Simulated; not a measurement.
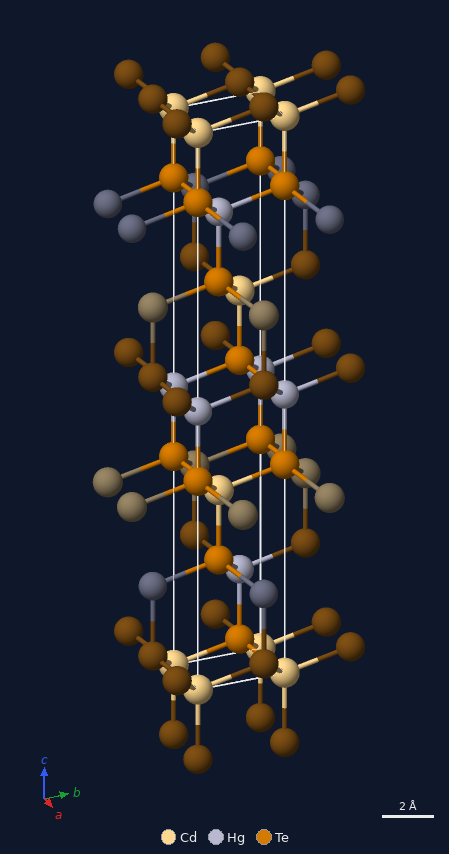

Drawn in the ball-and-stick manner and seen slightly off an axis. The conventional unit cell is outlined; an atom on or near a face, edge or corner is repeated at each equivalent position. The bonded neighbours beyond the faces are included, in fainter colours.

Bonds shown: Cd–Te up to 3.54 Å, Hg–Te up to 3.51 Å (cut-off distances).

**Read off the composition.**

CdHgTe2. The cell holds 3 Cd, 3 Hg, 6 Te, counting shared atoms by their share.

**Give the crystal system and centring.**

Rhombohedral (trigonal R) lattice; the crystal system is trigonal.

**What is the coordination of Cd?**

Each Cd has four Te in a tetrahedral arrangement at about 2.8 Å.

The structure was taken from a structure listed in the Materials Project. The picture shows the end point of a geometry optimisation with DFT PBEsol, scalar-relativistic, plane waves, PAW.

Timing: the PBEsol cell relaxation behind this (4 atoms in its input) took 3.5 min of wall time on 2 threads of Arm Neoverse V1, with a peak memory of 1 GiB. The host was shared, so the time is rough. The program was a development build.
